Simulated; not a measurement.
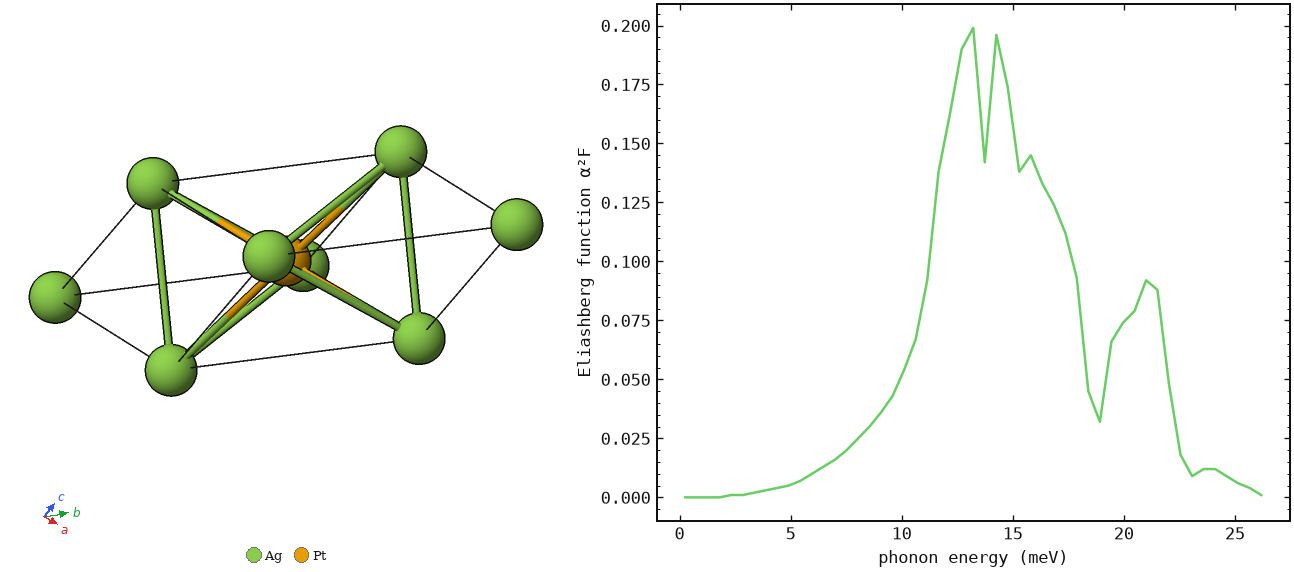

The picture above shows the Eliashberg function α²F against phonon energy for AgPt, space group R-3m (No. 166). The cell is drawn beside the plot.

Cell as given: a = 4.939 Å, b = 4.939 Å, c = 4.939 Å, α = 32.66°, β = 32.66°, γ = 32.66°; 2 atoms.

Computed with an electronic-structure code: plane-wave density functional theory, PAW datasets, Methfessel-Paxton smearing 0.2 eV: Eliashberg function alpha2F from a displaced supercell, averaged over each step of the axis. Level: PBEsol, no spin polarisation.

```tsv
setting	value
PAW set	soft_2
wave cutoff	420 eV
k mesh	14×14×14
supercell	(2, 2, 2)
fine mesh	28×28×28
```

Where are the peaks of the Eliashberg function, and where does it end?

Answer. One of the two strongest peaks, nearly equal, lies near 13.2 meV, with others near 14.3 and 21.0 meV; the spectrum ends near 25.9 meV.

Caveats: no spin-orbit coupling, which matters for these elements; not converged in the fine mesh; small supercell, couplings not converged in it.

Run time: the PBEsol phonon run behind this took 8.4 min of wall time on 8 threads of Arm Neoverse V1, with a peak memory of 5.3 GiB. Launch command: `dft run input.yaml --threads 8 --pin off --max-ram 15360MiB --backend cpu --events-out ev --progress --plain --runs-dir out`. The host was shared, and the program was a development build.
